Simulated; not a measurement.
# ZnNi (Pm-3m) in the unnamed code: convergence with scf convergence dr2 threshold

Aim: find how far scf convergence dr2 threshold must go before the results for ZnNi settle, at r2SCAN. This setting moves, with any that are tied to it; all else stays.

All numbers are computed with the unnamed code; they aren't measurements. Logs are shortened: lines on timing, memory, paths and dates and some standing lists are left out, and cuts for length are marked.

### 1 Starting point

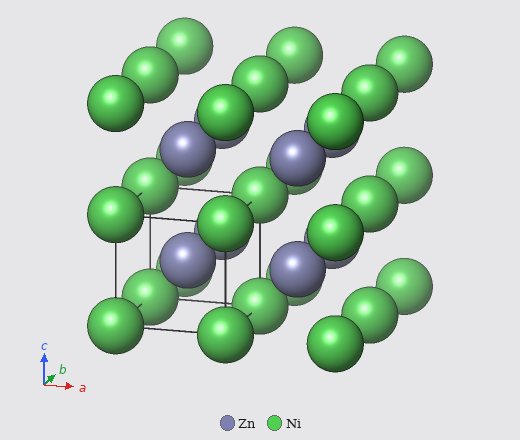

The structure, seen slightly off an axis (zinc blue, nickel green).

### 2 With scf convergence dr2 threshold 0.01

input.yaml reads:

```yaml
crystal:
  lattice:
    - [2.9083, 0.0, 0.0]
    - [0.0, 2.9083, 0.0]
    - [0.0, 0.0, 2.9083]
  atoms:
    - { symbol: Zn, position: [0.5, 0.5, 0.5] }
    - { symbol: Ni, position: [0.0, 0.0, 0.0], spin: 1.0 }
hamiltonian:
  xc: r2scan
  pseudopotentials: { kind: paw, source: jth }
magnetization:
  spin_polarized: true
kpoints:
  mp_grid: { grid: [8, 8, 8] }
scf:
  occupations: { method: fermi_dirac, width: 0.1 }
  convergence: { dr2_threshold: 0.01 }
output:
  forces: true
  stress: true
  eigenvalues: true
```

Potentials or basis: JTH PAW.

Started as:

```bash
$ dft run input.yaml --threads 2 --pin off --max-ram 5632MiB --backend cpu --events-out ev --progress --plain --runs-dir out
```

Output:

```text
Warning: the checks of this Zn dataset prove no rule for summing its radial tables, as where they were carried onto another mesh than they were made on, and Gregory's rule is taken, under which a leading mesh point left out moves its sums only by what lay on the interval it spanned. That does not make them correct, and they differ from Quantum ESPRESSO's on this file; a re-export a fraction of a mesh step off can move them. hamiltonian.pseudopotentials.radial_quadrature: simpson_from_first_knot sums it by `pw.x`'s rule; on a PAW file no value gives `pw.x`'s numbers. What more to know: hamiltonian.pseudopotentials.radial_quadrature, in the input reference
Warning: the checks of this Ni dataset prove no rule for summing its radial tables, as where they were carried onto another mesh than they were made on, and Gregory's rule is taken, under which a leading mesh point left out moves its sums only by what lay on the interval it spanned. That does not make them correct, and they differ from Quantum ESPRESSO's on this file; a re-export a fraction of a mesh step off can move them. hamiltonian.pseudopotentials.radial_quadrature: simpson_from_first_knot sums it by `pw.x`'s rule; on a PAW file no value gives `pw.x`'s numbers. What more to know: hamiltonian.pseudopotentials.radial_quadrature, in the input reference
Warning: scf.convergence.dr2_threshold = 1e-2 eV is looser than this run's default, which is 1e-7 eV or tighter. The error in the forces grows as the threshold's square root, so leave the key out unless less accurate forces are enough
Warning: output.stress: scf.convergence.dr2_threshold = 1e-2 eV is looser than the 2e-10 eV advised for a printed stress (1e-10 eV for each atom of the cell: 2). What an SCF threshold leaves in a stress goes as its square root, and in the free energy as the threshold itself, and one threshold admits the most on a small cell: of the crystals measured, under no hybrid functional and no lock of the moments, on runs that ended without the residual-converged pass, on stresses that held no estimate of that error, the worst erred by over 100 MPa in a component at 1e-7 eV an atom and by under 5 at 1e-10. Set scf.convergence.dr2_threshold to 2e-10 eV or tighter. The threshold is an SCF's pass mark: one that does not reach it within its budget of iterations ends unconverged, or closes short of it on a stop that the run arms, and scf.convergence.dr2_threshold's page says what that costs each kind of run
Warning: RAYON_NUM_THREADS=2 ignored (pool sized by the plan → 2); use --threads N
Engine: dft, x86_64-unknown-linux-gnu
Pseudopotentials: kind: paw
Pseudopotential: Zn, paw, valence charge 12, recommended cutoff 1080 eV (normal), Zn.paw
Pseudopotential: Ni, paw, valence charge 18, recommended cutoff 2400 eV (normal), Ni.paw
Functional definition: r2SCAN
  parameter k0 = 0.174
  parameter k1 = 0.065
  parameter a1 = 4.9479
  exchange = r2scan_x(k0 = k0, k1 = k1, a1 = a1)
  correlation = r2scan_c
Crystal: 2 atoms, lattice volume = 24.599 Å³
Basis set: ecut = 2400 eV, 6619 PW (Γ), exchange–correlation on 240×240×240 points (64 copies of the dense FFT grid, shifted against one another)
Bands: 20, of which v1, the nominal top of the filled ones, is band 15 counted from 1 (14 counted from 0)
Symmetry: 48 space group operations
Space group: Pm-3m (ITA 221), of the structure as read, at distance tolerance 2.9e-5 Å
Magnetic group: BNS 221.92 (UNI 1594), of the structure as read, at distance tolerance 2.9e-5 Å
k-points: 35 of 512
Non-local potential: Zn, projectors of the file, l = 0: 2, l = 1: 2, l = 2: 2
Non-local potential: Ni, projectors of the file, l = 0: 2, l = 1: 2, l = 2: 2
PAW form: soft (Blöchl's): semilocal exchange-correlation on the pseudo side does not see the compensation charge
PAW frozen core: Zn, regenerated for the run's functional (the file was generated under x = pbe(κ = 0.804, μ = 0.2195149727645171), c = pbe(β = 0.06672455060314922))
PAW frozen core: Ni, regenerated for the run's functional (the file was generated under x = pbe(κ = 0.804, μ = 0.2195149727645171), c = pbe(β = 0.06672455060314922))
PAW one-centre angular grid: Zn, 590 points (default); XC on 160 Gauss nodes
PAW one-centre angular grid: Ni, 590 points (default); XC on 160 Gauss nodes
Initial density: superposition of atomic densities (chi_scale 0.1, normalization cell)
Starting moments: Σ|m| = 1 μB on 1 of 2 sites
Initial wavefunctions: pseudopotential atomic-orbital guess
[... 13 lines left out ...]
SCF iter  10: F=—  HF=-9169.237300 eV  |F-HF|=—  |Δ(HF+E_count)|=   8.60e-4  Δρ=6.36e-4 (↑6.36e-4 ↓5.24e-4)  dr2=3.32e-6  dr2_τ=1.37e-5  dr2_m=7.55e-5  M=0.113 μB ∫|m|=0.156 μB  β_m=1.00  ethr=1.55e-7  ⟨swp⟩=9.4  Hψ=8479  notcnv=0  κ⁻¹=2.4e-5(r=6)
SCF iter  11: F=—  HF=-9169.237324 eV  |F-HF|=—  |Δ(HF+E_count)|=   2.39e-5  Δρ=5.46e-4 (↑5.46e-4 ↓4.55e-4)  dr2=2.39e-6  dr2_τ=1.02e-5  dr2_m=5.62e-5  M=0.113 μB ∫|m|=0.156 μB  β_m=1.00  ethr=1.11e-8  ⟨swp⟩=3.2  Hψ=4055  notcnv=0  κ⁻¹=1.2e-6(r=7)
SCF iter  12: F=—  HF=-9169.237342 eV  |F-HF|=—  |Δ(HF+E_count)|=   1.79e-5  Δρ=4.81e-4 (↑4.81e-4 ↓3.69e-4)  dr2=3.59e-6  dr2_τ=7.31e-6  dr2_m=4.05e-5  M=0.113 μB ∫|m|=0.156 μB  β_m=1.00  ethr=7.97e-9  ⟨swp⟩=3.2  Hψ=5043  notcnv=0  κ⁻¹=2.9e-7(r=8)
SCF iter  13: F=-9169.237373 eV  HF=-9169.237377 eV  |F-HF|=3.40e-6  |Δ(HF+E_count)|=   3.51e-5  Δρ=2.16e-4 (↑2.16e-4 ↓8.30e-5)  dr2=4.94e-6  dr2_τ=1.00e-6  dr2_m=4.95e-6  M=0.110 μB ∫|m|=0.151 μB  ethr=7.97e-9  ⟨swp⟩=5.0  Hψ=6815  notcnv=0
SCF 1 converged in 13 iterations: F = -9169.237373 eV  dr2 = 4.94e-6
solved again in the potential of the output density, not every published eigenvalue holds within its bar: in spin ↑, 174 eigenvalues moved, the lowest at band 0; the one that moved furthest (k=34, band 0), published at -90.458 eV, moved by -0.013 eV, against a bar of 0.010 eV; in spin ↓, 247 eigenvalues moved, the lowest at band 0; the one that moved furthest (k=34, band 0), published at -90.248 eV, moved by -0.015 eV, against a bar of 0.010 eV (bands and k-points counted from 0; bands.shift_under_output_density.table_levels in the report). At each k-point, in each spin channel, the i-th published eigenvalue, in ascending order, is compared with the i-th on the output side: "moved" is said of an eigenvalue by its index, where the two differ by more than its bar. The level there was still moving when the self-consistency loop ended, or the two rows pair different levels: a move about equal to the distance to the next published one (band + 1 or band - 1 at that k-point) is a sign that the rows do. An eigenvalue that was not read stands at or over a band that did not come within the tolerance in that solve, or its shift or its bar came out as no number: whether it is settled is not known. No published value changes. The table publishes no pair of band edges (a metal's, for one, or one whose gap the smearing's tails bridge, one under two Fermi levels, one with no empty band)
this state was not tested for a lower state beside it, because the mixer in use, unlike msr1, does not test its closes by its own steps (another_mixer; see scf.mixing.algorithm and scf.lower_state_search)
SCF converged after 13 iterations
Magnetization: 0.1098 μB (15.0549 up, 14.9451 down)
Absolute magnetization: 0.1509 μB (∫|ρ↑−ρ↓|, with the PAW one-centre terms)
Spin contamination: 0.0062 ħ² per cell (⟨S²⟩ above its minimum at these occupations)
Per-site moments (μB) at R_I (Å): [(-0.005342041868569608, 1.0389479437533418), (0.12981454134563936, 1.0389479437533418)]
Free energy (F): -9169.237373 eV
Harris-Foulkes:  -9169.237377 eV  (|F-HF|=3.40e-6)
Internal energy: -9169.206243 eV  (E = F + TS)
E sigma→0 (E₀):  -9169.221808 eV
Entropy (-TS):   -0.031131 eV (-15.565 meV/atom)
Fermi energy:    16.162711 eV
--- Per-component energies (eV) ---
  E_band       = -222.626395
  E_kinetic    = 969.817570
  E_local      = -4849.275241  (includes V_loc(G=0)·N_el)
  E_nonlocal   = 313.351556
  E_hartree    = 1571.746660
  E_xc         = -218.653589
  E_vxc        = -324.632045  (∫ρ·V_xc dr)
  E_paw        = -2810.824940  (= ΣΔE_a)
  E_vpaw       = 497.712025  (= ΣTr[D̂ρ^β])
  E_aug_tail   = 0.000086  (compensation charges beyond the density's cutoff)
  E_vtau       = 26.771888  (kinetic-family band-sum trace: ∫τ·v_τ [+ j·A + Jᵃ·Aᵃ] dr)
  E_ewald      = -4144.896483
  E_core_change = -0.471861  (= ΣΔE_core)
  E_smearing   = -0.031131  (= −TS)
  E_closure    = -0.000000  (closes the sum)
  Σ components = -9169.237373   (vs F -9169.237373, Δ=0.00e0)
--- Forces (eV/Å), atoms counted from 1 ---
  atom   1  Zn     0.00000000    -0.00000000    -0.00000000
  atom   2  Ni    -0.00000000    -0.00000000    -0.00000000
  max |Σ_I F_I| component: 3.54e-29 eV/Å
--- Stress (GPa, compression-positive) ---
       -8.538430      -0.000000      -0.000000
       -0.000000      -8.538430       0.000000
        0.000000       0.000000      -8.538430
  P = ⅓ Tr σ = -8.5384 GPa (-85.384 kbar)
--- Band table (eV; the first three rows and the last of 70) ---
  k-point 0 ↑: bands = ["-90.4615", "-49.3803", "-49.3803", "-49.3803", "5.8447", "8.4229", "8.4229", "9.2183", "9.2183", "9.2183", "13.8970", "13.8970", "15.1678", "15.1678", "15.1678", "23.7249", "23.7249", "23.7249", "28.9480", "28.9480"]
  k-point 1 ↑: bands = ["-90.4613", "-49.3834", "-49.3801", "-49.3801", "6.1481", "8.4578", "8.4897", "9.1907", "9.1907", "9.2302", "13.8829", "13.9096", "15.0402", "15.0402", "15.1570", "21.5281", "24.2111", "24.2111", "29.0805", "30.0834"]
  k-point 2 ↑: bands = ["-90.4609", "-49.3907", "-49.3795", "-49.3795", "7.0127", "8.5436", "8.6882", "9.1247", "9.1247", "9.2592", "13.7984", "13.8474", "14.7608", "14.7608", "15.1308", "18.3972", "25.5580", "25.5580", "29.4877", "30.7378"]
  k-point 34 ↓: bands = ["-90.2483", "-49.1911", "-49.1911", "-49.1911", "8.5716", "8.5716", "8.5716", "9.5264", "9.5264", "12.9574", "12.9574", "12.9574", "15.8047", "15.8047", "21.3020", "21.6601", "21.6601", "21.6601", "22.2185", "22.2185"]
```

Run time: 2.2 min. Hardware: 2 threads of Intel Xeon at 2.50GHz (Skylake/Cascade Lake), shared host; peak memory 1.7 GiB.

What came out:

```
Free energy            : -9169.2374 eV
Pressure               : -8.5 GPa
Band gap on the k mesh : none (metal or under the smearing width)
Net moment             : 0.11 μB per cell
Absolute moment        : 0.15 μB per cell
Site moments           : Zn -0.01; Ni +0.13 μB
```

### 3 With scf convergence dr2 threshold 0.001

Changes to input.yaml since step 2:

```diff
@@ -17,3 +17,3 @@
   occupations: { method: fermi_dirac, width: 0.1 }
-  convergence: { dr2_threshold: 0.01 }
+  convergence: { dr2_threshold: 0.001 }
 output:
```

Potentials or basis: JTH PAW.

Started as:

```bash
$ dft run input.yaml --threads 2 --pin off --max-ram 5632MiB --backend cpu --events-out ev --progress --plain --runs-dir out
```

It took 1.9 min on 2 threads of Intel Xeon at 2.50GHz (Skylake/Cascade Lake), shared host; peak memory 1.7 GiB.

Results:

| Quantity | Value |
| --- | --- |
| Free energy | -9169.2374 eV |
| Pressure | -8.5 GPa |
| Band gap on the k mesh | none (metal or under the smearing width) |
| Net moment | 0.11 μB per cell |
| Absolute moment | 0.14 μB per cell |
| Site moments | Zn -0.01; Ni +0.12 μB |

### 4 With scf convergence dr2 threshold 0.0001

Changes to input.yaml since step 3:

```diff
@@ -17,3 +17,3 @@
   occupations: { method: fermi_dirac, width: 0.1 }
-  convergence: { dr2_threshold: 0.001 }
+  convergence: { dr2_threshold: 0.0001 }
 output:
```

Started as:

```bash
$ dft run input.yaml --threads 2 --pin off --max-ram 5632MiB --backend cpu --events-out ev --progress --plain --runs-dir out
```

It took 2.1 min on 2 threads of Intel Xeon at 2.50GHz (Skylake/Cascade Lake), shared host; peak memory 1.7 GiB.

Results:

```yaml
Free_energy: -9169.2374 eV
Pressure: -8.5 GPa
Band_gap_on_the_k_mesh: none (metal or under the smearing width)
Net_moment: 0.10 μB per cell
Absolute_moment: 0.14 μB per cell
Site_moments: Zn -0.00; Ni +0.12 μB
```

### 5 With scf convergence dr2 threshold 1e-05

Changes to input.yaml since step 4:

```diff
@@ -17,3 +17,3 @@
   occupations: { method: fermi_dirac, width: 0.1 }
-  convergence: { dr2_threshold: 0.0001 }
+  convergence: { dr2_threshold: 1.0e-05 }
 output:
```

Started as:

```bash
$ dft run input.yaml --threads 2 --pin off --max-ram 5632MiB --backend cpu --events-out ev --progress --plain --runs-dir out
```

It took 2.6 min on 2 threads of Intel Xeon at 2.50GHz (Skylake/Cascade Lake), shared host; peak memory 1.7 GiB.

What came out:

```yaml
Free_energy: -9169.2374 eV
Pressure: -8.5 GPa
Band_gap_on_the_k_mesh: none (metal or under the smearing width)
Net_moment: 0.10 μB per cell
Absolute_moment: 0.14 μB per cell
Site_moments: Zn -0.00; Ni +0.12 μB
```

### 6 With scf convergence dr2 threshold 1e-06

Changes to input.yaml since step 5:

```diff
@@ -17,3 +17,3 @@
   occupations: { method: fermi_dirac, width: 0.1 }
-  convergence: { dr2_threshold: 1.0e-05 }
+  convergence: { dr2_threshold: 1.0e-06 }
 output:
```

Potentials or basis: JTH PAW.

Started as:

```bash
$ dft run input.yaml --threads 2 --pin off --max-ram 5632MiB --backend cpu --events-out ev --progress --plain --runs-dir out
```

Run time: 1.8 min. Hardware: 2 threads of Intel Xeon at 2.50GHz (Skylake/Cascade Lake), shared host; peak memory 1.7 GiB.

Results (log left out):

- Free energy: -9169.2374 eV
- Pressure: -8.5 GPa
- Band gap on the k mesh: none (metal or under the smearing width)
- Net moment: 0.10 μB per cell
- Absolute moment: 0.14 μB per cell
- Site moments: Zn -0.00; Ni +0.12 μB

### 7 With scf convergence dr2 threshold 1e-07

Changes to input.yaml since step 6:

```diff
@@ -17,3 +17,3 @@
   occupations: { method: fermi_dirac, width: 0.1 }
-  convergence: { dr2_threshold: 1.0e-06 }
+  convergence: { dr2_threshold: 1.0e-07 }
 output:
```

Started as:

```bash
$ dft run input.yaml --threads 2 --pin off --max-ram 5632MiB --backend cpu --events-out ev --progress --plain --runs-dir out
```

It took 1.9 min on 2 threads of Intel Xeon at 2.50GHz (Skylake/Cascade Lake), shared host; peak memory 1.7 GiB.

Results (log left out):

```
Free energy            : -9169.2374 eV
Pressure               : -8.5 GPa
Band gap on the k mesh : none (metal or under the smearing width)
Net moment             : 0.10 μB per cell
Absolute moment        : 0.14 μB per cell
Site moments           : Zn -0.00; Ni +0.12 μB
```

### 8 With scf convergence dr2 threshold 1e-09

Changes to input.yaml since step 7:

```diff
@@ -17,3 +17,3 @@
   occupations: { method: fermi_dirac, width: 0.1 }
-  convergence: { dr2_threshold: 1.0e-07 }
+  convergence: { dr2_threshold: 1.0e-09 }
 output:
```

Started as:

```bash
$ dft run input.yaml --threads 2 --pin off --max-ram 5632MiB --backend cpu --events-out ev --progress --plain --runs-dir out
```

Run time: 2 min. Hardware: 2 threads of Intel Xeon at 2.50GHz (Skylake/Cascade Lake), shared host; peak memory 1.7 GiB.

It converged, with:

```
Free energy            : -9169.2374 eV
Pressure               : -8.5 GPa
Band gap on the k mesh : none (metal or under the smearing width)
Net moment             : 0.10 μB per cell
Absolute moment        : 0.14 μB per cell
Site moments           : Zn -0.00; Ni +0.12 μB
```

### 9 With scf convergence dr2 threshold 1e-11

Changes to input.yaml since step 8:

```diff
@@ -17,3 +17,3 @@
   occupations: { method: fermi_dirac, width: 0.1 }
-  convergence: { dr2_threshold: 1.0e-09 }
+  convergence: { dr2_threshold: 1.0e-11 }
 output:
```

Potentials or basis: JTH PAW.

Started as:

```bash
$ dft run input.yaml --threads 2 --pin off --max-ram 5632MiB --backend cpu --events-out ev --progress --plain --runs-dir out
```

It took 2.1 min on 2 threads of Intel Xeon at 2.50GHz (Skylake/Cascade Lake), shared host; peak memory 1.7 GiB.

It converged, with:

```yaml
Free_energy: -9169.2374 eV
Pressure: -8.5 GPa
Band_gap_on_the_k_mesh: none (metal or under the smearing width)
Net_moment: 0.10 μB per cell
Absolute_moment: 0.14 μB per cell
Site_moments: Zn -0.00; Ni +0.12 μB
```

### 10 Summary

```csv
scf convergence dr2 threshold,"energy less the tightest run, at zero smearing (meV/atom)",absolute moment (μB),SCF cycles,CPU time (s),peak memory (GiB)
0.01,-0.15,0.15,13,160,1.7
0.001,-0.08,0.14,14,160,1.7
0.0001,-0.01,0.14,18,170,1.7
1e-05,0.00,0.14,27,250,1.7
1e-06,0.00,0.14,21,180,1.7
1e-07,0.00,0.14,22,180,1.7
1e-09,0.00,0.14,23,200,1.7
1e-11,0.00,0.14,26,210,1.7
```

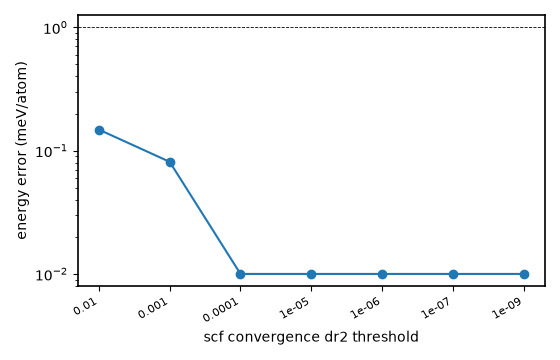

Size of the energy error against the tightest run, which is left out; errors under 0.01 meV/atom are drawn at 0.01, and the dashed line marks 1 meV/atom.

Against the tightest run, the energy stays within 1 meV/atom from 0.01 on; the absolute moment stays within 0.02 μB from 0.01 on. The tightest run that finished is the yardstick and may itself not be fully converged.

Caveats: the magnetic or orbital state may not be the lowest.
